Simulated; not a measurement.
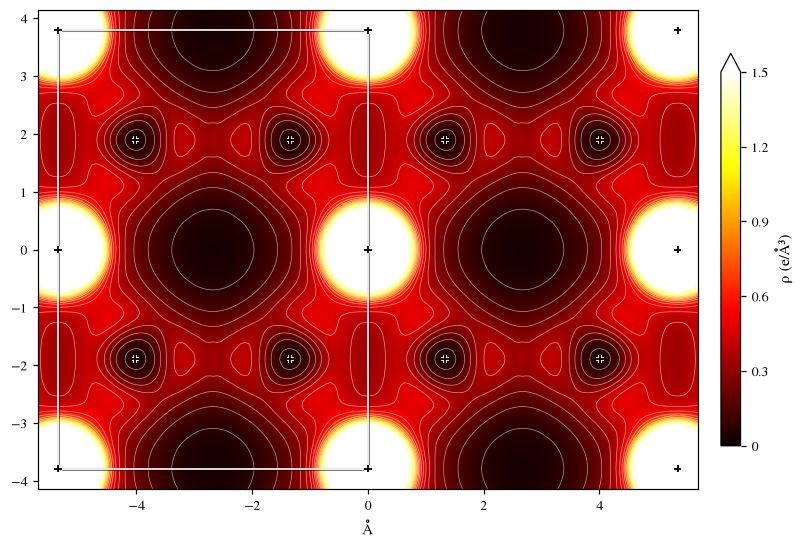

The valence charge density (pseudo) on a plane through atoms (crosses mark nuclei in the plane).

These are results of an electronic-structure code, Kohn-Sham DFT of a periodic cell, PBEsol, built-in PAW, not measurements.

Candidates:
A. Ag, a = 4.09 Å, b = 4.09 Å, c = 4.09 Å, α = 90.00°, β = 90.00°, γ = 90.00°. Space group Fm-3m.
B. CuPd, a = 3.09 Å, b = 4.48 Å, c = 4.27 Å, α = 90.00°, β = 90.00°, γ = 90.00°. Space group Cmmm; a cell that goes back to a database of computed crystals (as listed there, or changed since), not necessarily the ambient phase; computed pressure about −15 GPa in this cell.
C. CoSi2, a = 5.36 Å, b = 5.36 Å, c = 5.36 Å, α = 90.00°, β = 90.00°, γ = 90.00°. Space group Fm-3m; computed pressure about −4 GPa in this cell; the program warned that a starting moment wasn't kept; spin-polarised, but the moments vanished.

### Which candidate gave the map?

Candidate C: CoSi2 on the (011) plane of the conventional cell, which holds Co and Si. Co–Si (2.32 Å): the density is about 0.49 e/Å³ at the midpoint.

Run times: 3 timed runs behind this took 0.84 to 4 s of wall time each, on 1 to 2 threads of AMD EPYC 7R13 (Zen 3) or Intel Xeon at 2.3 GHz. The hosts were shared, so the times are rough. The program was a development build.
